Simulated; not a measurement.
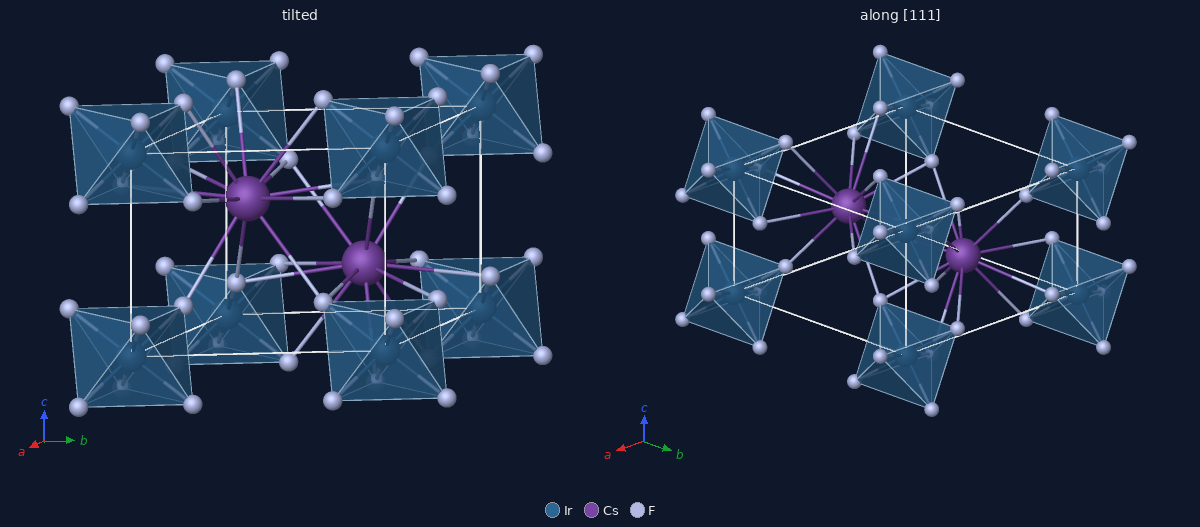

Polyhedral drawing of the structure, looking slightly off an axis and along [111]. The lines enclose the conventional unit cell; boundary atoms appear with their images. Some atoms of the next cells are drawn as well.

- Its composition is Cs2IrF6.
- The structure has P-3m1 (No. 164) symmetry and a primitive hexagonal lattice.
- There are 9 atoms in the cell: 2 Cs, 1 Ir, 6 F.
- The polyhedra are IrF6 octahedra; they share no atoms with one another.
- Each Ir is bonded to six F in an octahedral arrangement. The Cs atoms are each bonded to twelve F. The coordination shell of F holds four Cs and one Ir in a distorted square pyramidal arrangement.
- With all bonds counted the structure is a three-dimensional framework. Leaving out the bonds to Cs, what remains is separate IrF6 groups.

The structure is a measured structure from the Crystallography Open Database, scaled to 100.5 % of the listed volume; no relaxation was done. It was run through an electronic-structure code as a DFT input.

The run behind this (9 atoms in its input) needed 65 s (wall time) on one thread (processor not recorded). The program was a development build.
